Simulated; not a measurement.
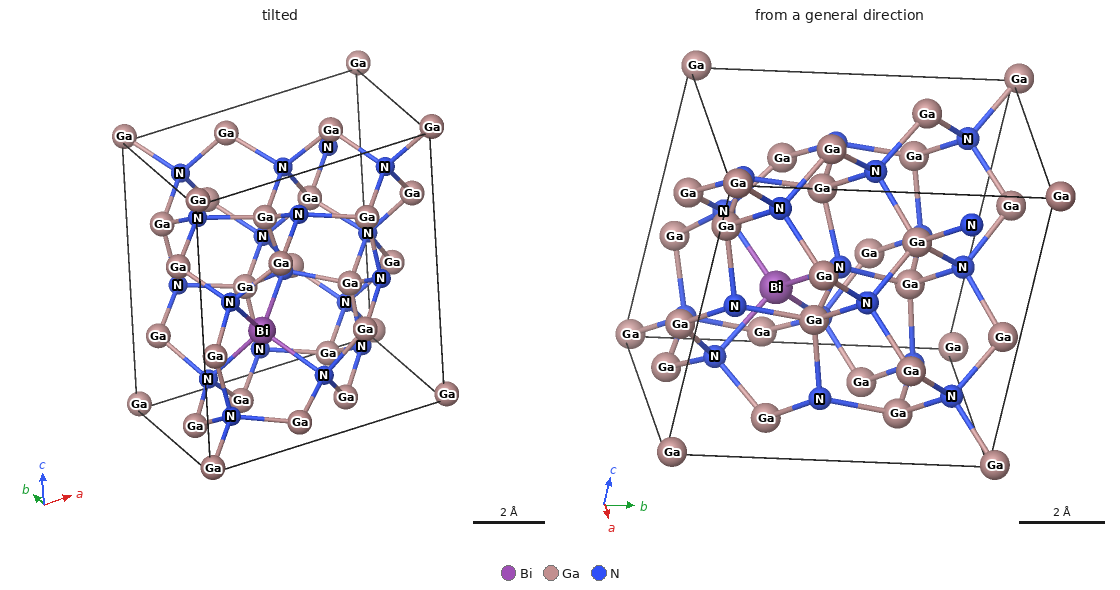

Crystal structure, ball-and-stick style, seen slightly off an axis and from a general direction. The supercell is outlined; an atom on or near a face, edge or corner is repeated at each equivalent position. The host is GaN, in a cell of 36 sites, and the cell is neutral.

### Spot the defect.

Bismuth on a gallium site (a substitutional impurity). It is bonded to four N in a tetrahedral arrangement at about 2.3 Å.

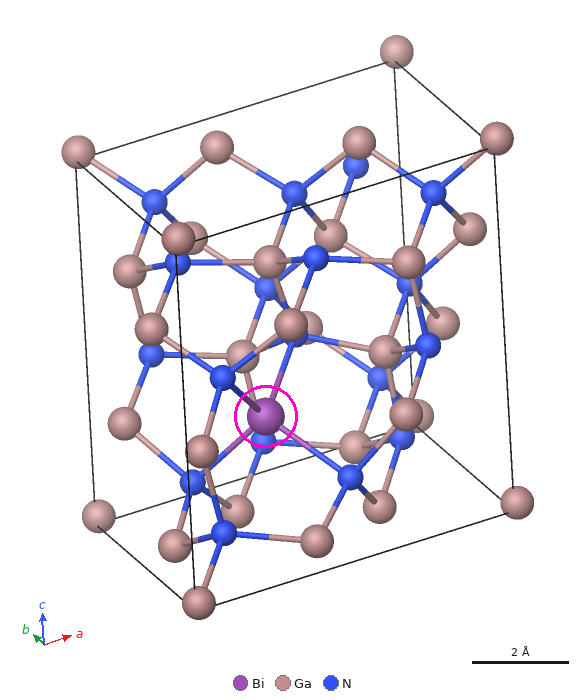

The same cell with a ring at the defect's site.

The atoms were relaxed in the host's cell with DFT PBE, scalar-relativistic, plane waves, PAW.

Cost: the PBE relaxation behind this (36 atoms in its input) took 35 s of wall time on 8 threads of Arm Neoverse V1, with a peak memory of 1 GiB. The machine was shared with other jobs. The program was a development build.
